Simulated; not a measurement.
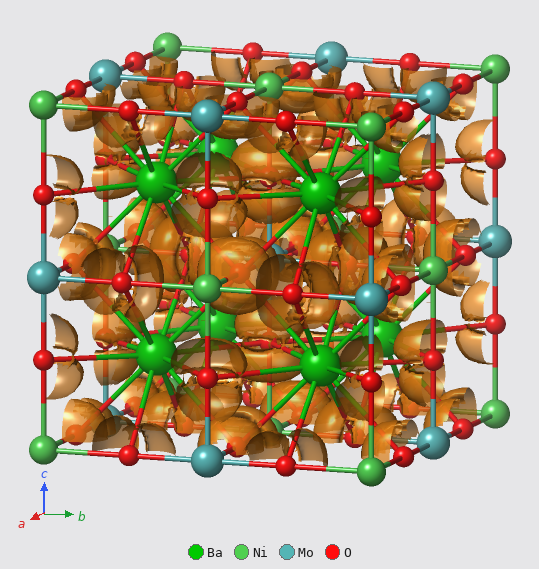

Figure 1: Ba2NiMoO6. Where the hole sits when 0.25 electron is taken from the 10-atom cell of the calculation (uniform compensating background, atoms fixed); the change of density for each carrier, counted positive where the carrier is: orange surfaces at +0.01, none at −0.01 1/Å³, in the conventional cell seen slightly off an axis (the regions close to the nuclei are left out). Cores are masked to 1.0 Å (Ba), 0.8 Å (Ni), 1.0 Å (Mo) and 0.6 Å (O).

Space group Fm-3m; the calculation finds a residual pressure of about 5 GPa at this fixed cell; spin-polarised. Effective Hubbard U: 6.2 eV on Ni d and 4.4 eV on Mo d.

These are results of an electronic-structure code, DFT PBE+U, scalar-relativistic, plane waves, PAW, not measurements.

Core electrons are frozen (PAW), so the fields are smoothed inside the atomic spheres.

Question: Where does the doped charge go?

Answer: Summed over atomic cells sized by the Bader volumes, the hole divides as O about 70 %, Ba about 20 %, Ni about 10 % and Mo little; the most favoured element is O, which fills 55 % of the volume. Over the whole cell, outside the cores, it is densest at the edge of the masked core of O. The counter-flow of charge adds up to under 0.1 e for each carrier. These are shares of the net change, screening included; the states that take the carrier can be more concentrated. The cell's moment goes from 2.00 to 1.77 μB.

Time and hardware: of two timed runs behind this (inputs of 10 atoms), the shorter needed 71 s of wall time and the longer 3 min, on 2 threads of Arm Neoverse V1. Launch command: `dft run input.yaml --threads 2 --pin off --max-ram 4096MiB --backend cpu --events-out ev --progress --plain --runs-dir out`. The hosts were shared, so the times are rough. The program was a development build.
